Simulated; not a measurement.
# Geometry relaxation, with input and output: AlP

System: AlP (Imm2, 2 atoms in the cell).
Method: DFT r2SCAN, scalar-relativistic, plane waves, PAW, no spin polarisation.

The structure derives from an entry of the Crystallography Open Database. It belongs to a series of runs on one base structure; here: film's bulk on the substrate's plane, third vector and atoms relaxed. Figures and captions count atoms from 1; the log counts them from 0 in places.

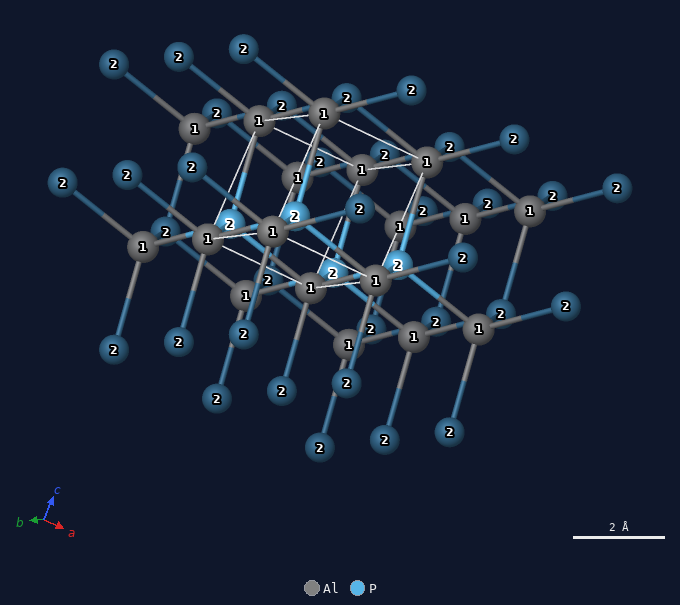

Figure 1. The structure as given in the input (ball-and-stick view of the reduced cell, repeated 2 × 2 × 1, seen at an oblique angle; neighbours outside the cell are drawn fainter; atoms are numbered from 1 in the order of the input). An atom can appear more than once, as a periodic image.

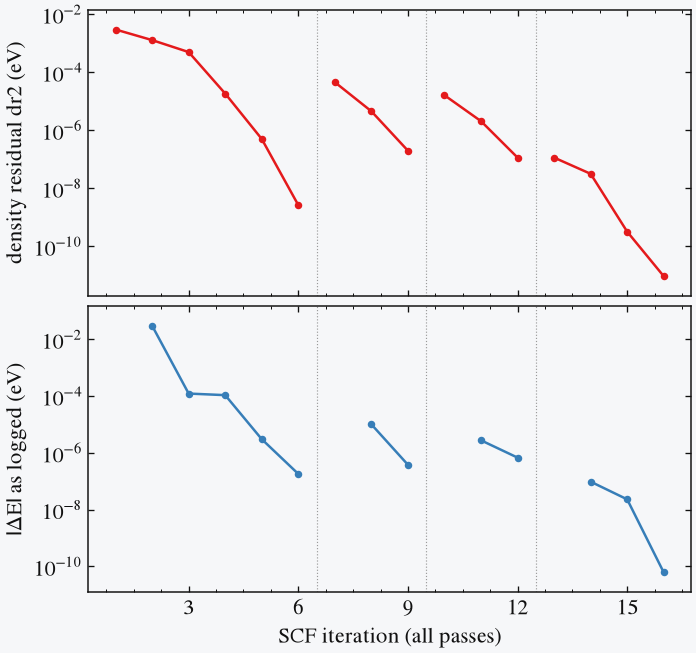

Figure 2. Convergence of the self-consistent field: density residual dr2 and size of the energy change against the SCF iteration. The dotted lines part the SCF passes of the relaxation: geometry steps, rejected trials and re-solves on a re-selected basis. The passes take 6, 3, 3 and 4 iterations.

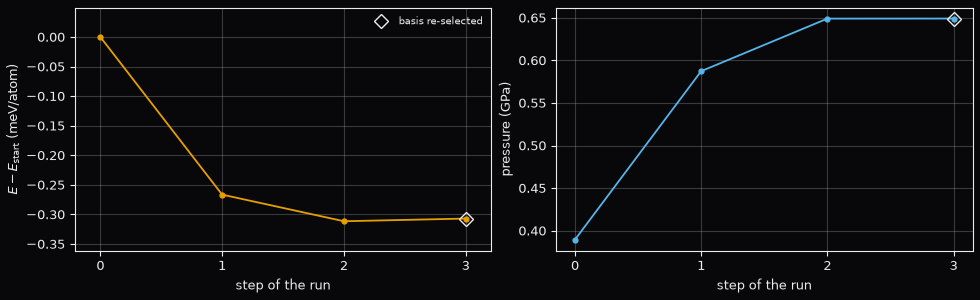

Figure 3. Progress of the relaxation, step by step (the first geometry is step 0 here and step 1 in the log). The energy falls by 0.3 meV per atom in 2 geometry steps. The largest force component goes from 0.093 to 0.0016 eV/Å. Pressure: 0.39 GPa at the start and 0.65 GPa at the end. No atom moves by more than 0.005 Å relative to the cell. The volume changes by −0.3 %, with a stays at 3.854 Å, b = c 3.865 → 3.862 Å (−0.1 %), α 60.6° → 60.4°. Distances before and after: Al1–P2 2.378 → 2.369 Å. The space group stays Imm2 (No. 44). A last SCF at the same geometry on a re-selected plane-wave basis shifts the energy by +0.0 meV per atom. (Atoms are counted from 1 in the order of the input.)

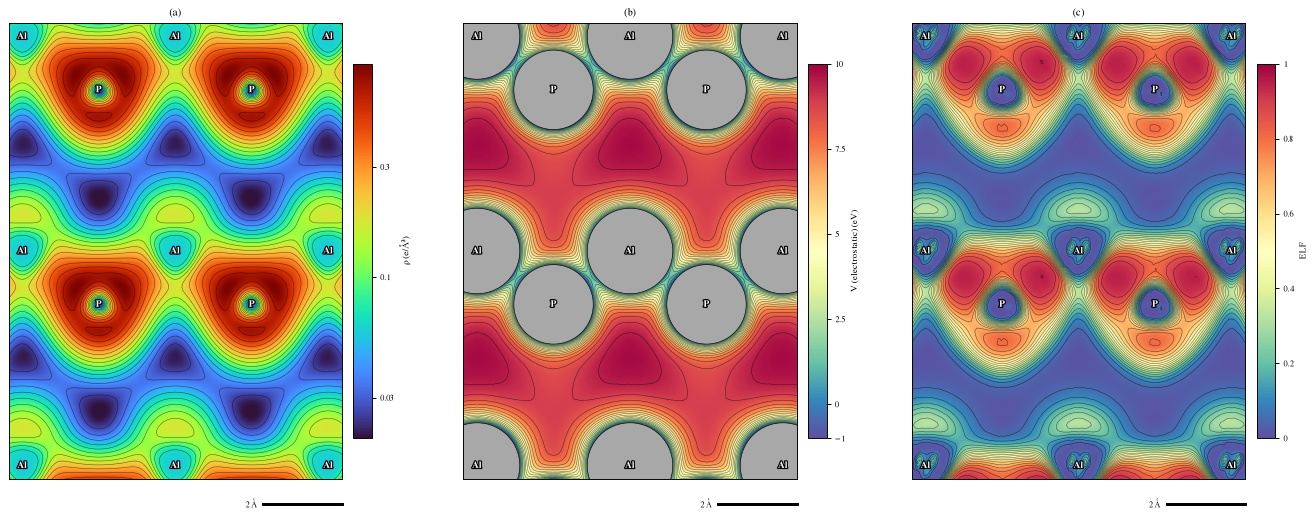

Figure 4. (a) valence pseudo-density; (b) electrostatic potential energy of an electron; (c) electron localisation function on the (100) plane of the conventional cell. Grey discs, where drawn, cover atomic cores. Away from the nuclei the density in this plane falls to 0.02 e/Å³ at its lowest. Outside the cores the potential energy rises away from the atoms and is highest about 2.3 Å from the nearest atoms; outside the discs it spans about 10 eV, and its zero is arbitrary. The plotted fields are those of the smooth pseudo-waves, so they aren't physical inside the PAW spheres.

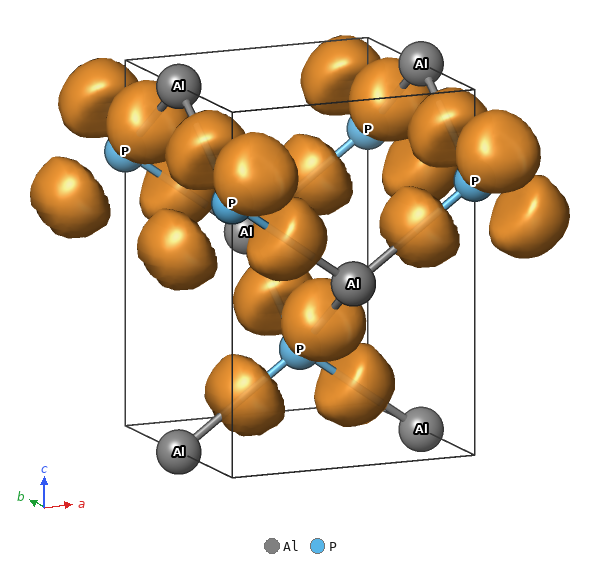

Figure 5. Isosurface of the electron localisation function at 0.85 (orange), seen slightly off an axis. Core shells and regions of very low density are left out. Sticks mark near contacts. The outline is the cell set on symmetry axes. The ELF exceeds this value in eight regions between bonded Al–P atoms (shared pairs), counted in one cell of 4 atoms. Profiles from the grid: Al–P (2.36 Å): the ELF peaks at about 0.95 between the atoms, which marks localised, shared-pair bonding.

The input and output of the run follow.

**The input**
```yaml
crystal:
  lattice:
    - [3.8540855109, 0.0, 0.0]
    - [0.0, 5.4505, 0.0]
    - [1.9270427554, -2.72525, 1.9489054451]
  atoms:
    - { symbol: Al, position: [0.0, 0.0, 0.0] }
    - { symbol: P, position: [0.5, 0.75, 0.0] }
basis:
  ecutwfc: 500
kpoints:
  mp_grid: { grid: [7, 5, 13] }
hamiltonian:
  xc: r2scan
scf:
  occupations: { method: gaussian, width: 0.02 }
output:
  forces: true
  stress: true
  eigenvalues: true
  write_density: true
  write_potential: true
  elf: true
  volumetric_format: npy
relax:
  adjacent_minimum: "off"
  f_tol: 0.01
  max_steps: 50
  cell: { fix: [a, b, gamma], stress_tol: 0.1 }
```

Run as:
```bash
dft run input.yaml --threads 2 --pin off --max-ram 5120MiB --backend cpu --events-out ev --progress --plain --runs-dir out
```

**The program's output**
```
Warning: crystal.symmetry: narrowed to the stabiliser of the k-point mesh — unitary ops 4 → 1; excluded 3 operations that carry a point of the 7×5×13 mesh (shift [0, 0, 0]) off the mesh (the run samples exactly the mesh kpoints.mp_grid names, as under crystal.symmetry.detect: false, and its converged state has the mesh's symmetry, not the crystal's; ε∞, the Born charges and the force constants of a linear response (`dielectric:` by the response, `phonons.method: dfpt`) are averaged over those of the crystal's operations that the state keeps within a tolerance, where `mesh_tensors`, `unaveraged_element` or `gamma_mean_max_change_ev_ang2` stands beside them; a row that `dielectric.field_direction` solves alone is averaged likewise, with nothing beside; a Γ-centred mesh of equal divisions is mapped onto itself by every operation and keeps the whole group, as does a half-shifted one under kpoints.further_shifts: images)
Engine: dft, aarch64-unknown-linux-gnu
Pseudopotentials: kind: paw
Pseudopotential: Al, paw, valence charge 3, recommended cutoff 500 eV (meta_gga), Al.paw
Pseudopotential: P, paw, valence charge 5, recommended cutoff 500 eV (meta_gga), P.paw
Functional definition: r2SCAN
  parameter k0 = 0.174
  parameter k1 = 0.065
  parameter a1 = 4.9479
  exchange = r2scan_x(k0 = k0, k1 = k1, a1 = a1)
  correlation = r2scan_c
Crystal: 2 atoms, lattice volume = 40.940 Å³
Basis set: ecut = 500 eV, 1021 PW (Γ), exchange–correlation on 120×160×120 points (64 copies of the dense FFT grid, shifted against one another)
Bands: 8, of which v1, the nominal top of the filled ones, is band 4 counted from 1 (3 counted from 0)
Symmetry: 1 space group operations
k-points: 228 of 455 (time reversal used)
Non-local potential: Al, projectors of the file, l = 0: 2, l = 1: 2, l = 2: 1
Non-local potential: P, projectors of the file, l = 0: 2, l = 1: 2, l = 2: 2
PAW form: soft (Blöchl's): semilocal exchange-correlation on the pseudo side does not see the compensation charge
PAW frozen core: Al, regenerated for the run's functional (the file was generated under x = pbe(κ = 0.804, μ = 0.2195149727645171), c = pbe(β = 0.06672455060314922))
PAW frozen core: P, regenerated for the run's functional (the file was generated under x = pbe(κ = 0.804, μ = 0.2195149727645171), c = pbe(β = 0.06672455060314922))
PAW one-centre angular grid: Al, 302 points (default); XC on 160 Gauss nodes
PAW one-centre angular grid: P, 302 points (default); XC on 160 Gauss nodes
Initial density: superposition of atomic densities (neutral atoms: chi_scale 0, normalization atom), corrected by the library's trained network
Initial wavefunctions: pseudopotential atomic-orbital guess
Functional: x = r2scan, c = r2scan; τ floored in thin density (d = 2e-4 eV/Å³)
SCF iter   1: F=—  HF=-1301.034086 eV  |F-HF|=—  |Δ(HF+E_count)|=         —  Δρ=2.86e-3  dr2=2.99e-3  dr2_τ=1.30e-2  ethr=1.77e-3  ⟨swp⟩=6.4  Hψ=17710  notcnv=0
preconditioner: auto → none  [insulator: Δε(μ)=1.986 eV  Ē_g=10.609 eV  σ=0.020 eV  W_gap=1.00  n_scr=8 (ndim 8)  ℏωp=16.4 eV  f_vac=0.000  D(μ)=0.00/eV (n_scr^D=0)  ε∞_Penn≈3.4]
SCF iter   2: F=—  HF=-1301.064597 eV  |F-HF|=—  |Δ(HF+E_count)|=   3.05e-2  Δρ=1.92e-3  dr2=1.29e-3  dr2_τ=1.81e-5  ethr=3.74e-5  ⟨swp⟩=3.2  Hψ=6475  notcnv=0
SCF iter   3: F=—  HF=-1301.064721 eV  |F-HF|=—  |Δ(HF+E_count)|=   1.24e-4  Δρ=8.13e-4  dr2=4.99e-4  dr2_τ=7.16e-6  ethr=1.61e-5  ⟨swp⟩=2.1  Hψ=3646  notcnv=0
SCF iter   4: F=—  HF=-1301.064611 eV  |F-HF|=—  |Δ(HF+E_count)|=   1.09e-4  Δρ=1.69e-4  dr2=1.85e-5  dr2_τ=2.20e-7  ethr=6.24e-6  ⟨swp⟩=2.6  Hψ=2759  notcnv=0
SCF iter   5: F=—  HF=-1301.064614 eV  |F-HF|=—  |Δ(HF+E_count)|=   3.06e-6  Δρ=3.85e-5  dr2=5.04e-7  dr2_τ=1.28e-8  ethr=2.32e-7  ⟨swp⟩=2.0  Hψ=2745  notcnv=0
SCF iter   6: F=-1301.064614 eV  HF=-1301.064614 eV  |F-HF|=1.78e-9  |Δ(HF+E_count)|=   1.83e-7  Δρ=2.82e-6  dr2=2.65e-9  dr2_τ=8.90e-11  ethr=1.25e-9  ⟨swp⟩=11.4  Hψ=15059  notcnv=0
SCF 1 converged in 6 iterations: F = -1301.064614 eV  dr2 = 2.65e-9
  greatest PAW one-centre occupation: 0.777 electrons in one spin orbital (limit 2), on the P atom at site 1 (counted from 0), in its partial waves of l = 0
relax step   1: F+E_penalty+E_count = -1301.06461448 eV  Δ(F+E_penalty+E_count) = +0.000e0 eV  max|allowed force component| = 9.299e-2 eV/Å  Δτ_max = 0.0000 Å  P = +0.389 GPa  Ω = 40.940 Å³  fix = [a, b, gamma]  reactions: a +1.321, b +0.636 GPa; gamma -0.000 GPa/rad  (6 SCF iters, dr2 threshold 1.00e-7 eV, accepted)
Crystal: 2 atoms, lattice volume = 40.849 Å³
Initial density: handed on by an earlier stage of this run
Initial wavefunctions: those handed on with the density
iter 1 solved again at ethr=4.77e-7 eV; its pass at ethr=3.10e-3 eV (dr2=3.81e-5 eV) is discarded
SCF iter   1: F=—  HF=-1301.065137 eV  |F-HF|=—  |Δ(HF+E_count)|=         —  Δρ=2.84e-4  dr2=4.57e-5  dr2_τ=1.15e-5  ethr=4.77e-7  ⟨swp⟩=3.4  Hψ=18154  notcnv=0
preconditioner: auto → none  [insulator: Δε(μ)=2.030 eV  Ē_g=10.614 eV  σ=0.020 eV  W_gap=1.00  n_scr=8 (ndim 8)  ℏωp=16.4 eV  f_vac=0.000  D(μ)=0.00/eV (n_scr^D=0)  ε∞_Penn≈3.4]
SCF iter   2: F=—  HF=-1301.065147 eV  |F-HF|=—  |Δ(HF+E_count)|=   1.02e-5  Δρ=1.12e-4  dr2=4.54e-6  dr2_τ=7.11e-8  ethr=4.77e-7  ⟨swp⟩=2.6  Hψ=2714  notcnv=0
SCF iter   3: F=-1301.065147 eV  HF=-1301.065147 eV  |F-HF|=1.09e-7  |Δ(HF+E_count)|=   3.84e-7  Δρ=2.72e-5  dr2=1.99e-7  dr2_τ=3.76e-9  ethr=2.50e-9  ⟨swp⟩=10.7  Hψ=17003  notcnv=0
SCF 2 converged in 3 iterations: F = -1301.065147 eV  dr2 = 1.99e-7
relax step   2: F+E_penalty+E_count = -1301.06514738 eV  Δ(F+E_penalty+E_count) = -5.329e-4 eV  max|allowed force component| = 3.927e-2 eV/Å  Δτ_max = 0.0017 Å  P = +0.587 GPa  Ω = 40.849 Å³  energy of the carried Pulay correction = +6.500e-6 eV  fix = [a, b, gamma]  reactions: a +1.230, b +0.783 GPa; gamma -0.000 GPa/rad  (3 SCF iters, dr2 threshold 2.00e-7 eV, accepted)
Crystal: 2 atoms, lattice volume = 40.820 Å³
iter 1 solved again at ethr=1.76e-7 eV; its pass at ethr=3.10e-3 eV (dr2=1.41e-5 eV) is discarded
SCF iter   1: F=—  HF=-1301.065233 eV  |F-HF|=—  |Δ(HF+E_count)|=         —  Δρ=1.88e-4  dr2=1.62e-5  dr2_τ=5.73e-6  ethr=1.76e-7  ⟨swp⟩=3.4  Hψ=17293  notcnv=0
preconditioner: auto → none  [insulator: Δε(μ)=2.019 eV  Ē_g=10.616 eV  σ=0.020 eV  W_gap=1.00  n_scr=8 (ndim 8)  ℏωp=16.4 eV  f_vac=0.000  D(μ)=0.00/eV (n_scr^D=0)  ε∞_Penn≈3.4]
SCF iter   2: F=—  HF=-1301.065236 eV  |F-HF|=—  |Δ(HF+E_count)|=   2.79e-6  Δρ=8.48e-5  dr2=2.07e-6  dr2_τ=4.01e-8  ethr=1.76e-7  ⟨swp⟩=2.3  Hψ=2719  notcnv=0
SCF iter   3: F=-1301.065237 eV  HF=-1301.065237 eV  |F-HF|=6.41e-8  |Δ(HF+E_count)|=   6.86e-7  Δρ=2.08e-5  dr2=1.15e-7  dr2_τ=1.81e-9  ethr=1.97e-9  ⟨swp⟩=9.9  Hψ=16316  notcnv=0
SCF 3 converged in 3 iterations: F = -1301.065237 eV  dr2 = 1.15e-7
relax step   3: F+E_penalty+E_count = -1301.06523691 eV  Δ(F+E_penalty+E_count) = -8.953e-5 eV  max|allowed force component| = 1.700e-3 eV/Å  Δτ_max = 0.0017 Å  P = +0.649 GPa  Ω = 40.820 Å³  energy of the carried Pulay correction = +8.559e-6 eV  fix = [a, b, gamma]  reactions: a +1.124, b +0.828 GPa; gamma -0.000 GPa/rad  (3 SCF iters, dr2 threshold 1.58e-7 eV, accepted)
Initial wavefunctions: pseudopotential atomic-orbital guess (no wavefunctions were taken with the density)
iter 1 solved again at ethr=1.64e-7 eV; its pass at ethr=3.10e-3 eV (dr2=1.31e-5 eV) is discarded
SCF iter   1: F=—  HF=-1301.065228 eV  |F-HF|=—  |Δ(HF+E_count)|=         —  Δρ=2.09e-5  dr2=1.15e-7  dr2_τ=2.26e-9  ethr=1.64e-7  ⟨swp⟩=3.2  Hψ=23415  notcnv=0
preconditioner: auto → none  [insulator: Δε(μ)=2.020 eV  Ē_g=10.616 eV  σ=0.020 eV  W_gap=1.00  n_scr=8 (ndim 8)  ℏωp=16.4 eV  f_vac=0.000  D(μ)=0.00/eV (n_scr^D=0)  ε∞_Penn≈3.4]
SCF iter   2: F=—  HF=-1301.065228 eV  |F-HF|=—  |Δ(HF+E_count)|=   9.74e-8  Δρ=1.11e-5  dr2=3.17e-8  dr2_τ=4.47e-10  ethr=1.44e-9  ⟨swp⟩=2.5  Hψ=2573  notcnv=0
SCF iter   3: F=—  HF=-1301.065228 eV  |F-HF|=—  |Δ(HF+E_count)|=   2.32e-8  Δρ=7.40e-7  dr2=3.21e-10  dr2_τ=8.43e-12  ethr=3.97e-10  ⟨swp⟩=2.1  Hψ=2756  notcnv=0
SCF iter   4: F=-1301.065228 eV  HF=-1301.065228 eV  |F-HF|=1.18e-11  |Δ(HF+E_count)|=  6.18e-11  Δρ=1.95e-7  dr2=9.36e-12  dr2_τ=7.77e-13  ethr=1.00e-12  ⟨swp⟩=7.8  Hψ=10377  notcnv=0
SCF 4 converged in 4 iterations: F = -1301.065228 eV  dr2 = 9.36e-12
relax step   4: F+E_penalty+E_count = -1301.06522849 eV  Δ(F+E_penalty+E_count) = +8.420e-6 eV  max|allowed force component| = 1.565e-3 eV/Å  Δτ_max = 0.0000 Å  P = +0.649 GPa  Ω = 40.820 Å³  fix = [a, b, gamma]  reactions: a +1.124, b +0.829 GPa; gamma -0.000 GPa/rad  stress off target by 5.81e-3 GPa on what of the cell is left free  SCF on the basis re-selected at this cell (its energy is not comparable with the rows above)  (4 SCF iters)
basis re-selected at this cell: Δ(F+E_penalty+E_count) = +8.420e-6 eV, ΔP = +0.000 GPa vs the last step (what re-selecting the basis moved, of the pressure what is left beyond the Pulay correction that the steps carried, after the strain that the cell walked since its last selection, with what the two solves' SCF thresholds leave and, on support functions, any second-order correction that the steps lacked; it is no measure of the basis error at this ecutwfc). This SCF's stress stands 5.81e-3 GPa from its target on what of the cell is left free (relax.cell.stress_tol is 1.00e-1 GPa) and its largest allowed force component is 1.56e-3 eV/Å (relax.f_tol is 1.00e-2 eV/Å): within both
SCF converged after 4 iterations
Free energy (F): -1301.065228 eV
Harris-Foulkes:  -1301.065228 eV  (|F-HF|=1.18e-11)
Internal energy: -1301.065228 eV  (E = F + TS)
E sigma→0 (E₀):  -1301.065228 eV
Fermi energy:    5.894260 eV
--- Per-component energies (eV) ---
  E_band       = 2.109591
  E_kinetic    = 94.154853
  E_local      = -81.809626  (includes V_loc(G=0)·N_el)
  E_nonlocal   = 43.378685
  E_hartree    = 25.236826
  E_xc         = -95.742286
  E_vxc        = -96.785496  (∫ρ·V_xc dr)
  E_paw        = -1049.096310  (= ΣΔE_a)
  E_vpaw       = -11.381225  (= ΣTr[D̂ρ^β])
  E_aug_tail   = -0.000000  (compensation charges beyond the density's cutoff)
  E_vtau       = 4.078742  (kinetic-family band-sum trace: ∫τ·v_τ [+ j·A + Jᵃ·Aᵃ] dr)
  E_ewald      = -237.036419
  E_core_change = -0.150950  (= ΣΔE_core)
  E_smearing   = -0.000000  (= −TS)
  E_closure    = 0.000000  (closes the sum)
  Σ components = -1301.065228   (vs F -1301.065228, Δ=0.00e0)
--- Forces (eV/Å), atoms counted from 1 ---
  atom   1  Al     0.00000021    -0.00156636     0.00002876
  atom   2  P     -0.00000023     0.00156304    -0.00002989
  max |Σ_I F_I| component: 3.31e-6 eV/Å
--- Stress (GPa, compression-positive) ---
        1.124387       0.000138       0.000005
        0.000138       0.828605       0.000275
        0.000005       0.000275      -0.005802
  P = ⅓ Tr σ = 0.6491 GPa (6.491 kbar)
--- Band table (eV; the first three rows and the last of 228) ---
  k-point 0: bands = ["-7.1213", "4.8124", "4.8685", "4.8845", "8.8211", "9.7617", "9.8159", "9.8677"]
  k-point 1: bands = ["-6.9424", "3.7225", "4.4383", "4.8345", "9.4564", "9.8201", "10.0412", "10.5614"]
  k-point 2: bands = ["-6.4349", "2.0223", "3.3962", "4.6141", "9.7445", "10.2847", "10.5355", "11.5363"]
  k-point 227: bands = ["-4.9757", "-0.2382", "1.8854", "3.1096", "8.3904", "10.7574", "11.7535", "13.2502"]
--- Relaxed structure (3 steps of the walk, 3 accepted, 1 SCFs on fresh bases) ---
  F+E_penalty+E_count = -1301.06522849 eV   max|allowed force component| = 1.565e-3 eV/Å   (the final SCF, on the basis selected at the relaxed cell)
  cell:  # Å, volume = 40.8202 Å³
    - [3.8540855108902976, -4.7352813581653805e-11, 8.647770809667664e-6]
    - [-6.696775688631619e-11, 5.450499999673144, 5.9691262398724454e-5]
    - [1.9270471283694648, -2.725228656382345, 1.9431726505878695]
  atoms:
    - { symbol: Al, position: [-9.564806759376955e-7, 0.0006298061122891803, 1.4429612900845298e-6] }
    - { symbol: P, position: [0.500000956480676, 0.7493701938877109, -1.4429612900845317e-6] }
```

**Trajectory as extended XYZ (Å, eV, eV/Å), 4 frames, from step=1 to step=4**
```
2
Lattice="3.8541 0.0000 0.0000 0.0000 5.4505 0.0000 1.9270 -2.7252 1.9489" Properties=species:S:1:pos:R:3:forces:R:3 step=1 energy=-1301.06461 pressure_GPa=0.39
Al    0.0000    0.0000    0.0000    0.0000   0.0930  -0.0001
P     1.9270    4.0879    0.0000    0.0000  -0.0930   0.0001
2
Lattice="3.8541 0.0000 0.0000 0.0000 5.4505 0.0001 1.9270 -2.7252 1.9445" Properties=species:S:1:pos:R:3:forces:R:3 step=2 energy=-1301.06515 pressure_GPa=0.59
Al    0.0000    0.0017    0.0000    0.0000   0.0393  -0.0001
P     1.9270    4.0861    0.0001    0.0000  -0.0392   0.0001
2
Lattice="3.8541 0.0000 0.0000 0.0000 5.4505 0.0001 1.9270 -2.7252 1.9432" Properties=species:S:1:pos:R:3:forces:R:3 step=3 energy=-1301.06524 pressure_GPa=0.65
Al    0.0000    0.0034    0.0000    0.0000  -0.0017   0.0000
P     1.9270    4.0844    0.0000    0.0000   0.0017   0.0000
2
Lattice="3.8541 0.0000 0.0000 0.0000 5.4505 0.0001 1.9270 -2.7252 1.9432" Properties=species:S:1:pos:R:3:forces:R:3 step=4 energy=-1301.06523 pressure_GPa=0.65
Al    0.0000    0.0034    0.0000    0.0000  -0.0016   0.0000
P     1.9270    4.0844    0.0000    0.0000   0.0016   0.0000
```

**Key numbers**

```csv
quantity,value
outcome,converged
space group (tolerance 0.01 Å),Imm2 (44)
electrons treated,8
free energy,−1301.0652 eV
Fermi energy,5.894 eV
gap on the k-point mesh,2.02 eV
pressure,0.65 GPa
final volume,40.82 Å³
largest force (length of the vector) at the end,0.002 eV/Å
final cell,"a = 3.854 Å, b = 5.451 Å, c = 3.862 Å, α = 134.88°, β = 60.07°, γ = 90.00°"
hardware,"2 threads of Arm Neoverse V1, 24 GiB of memory available, shared host"
wall time,49 s (CPU time 98 s)
peak memory,0.6 GiB
```

The program warns: the k-point mesh lowers the symmetry that the run can use.
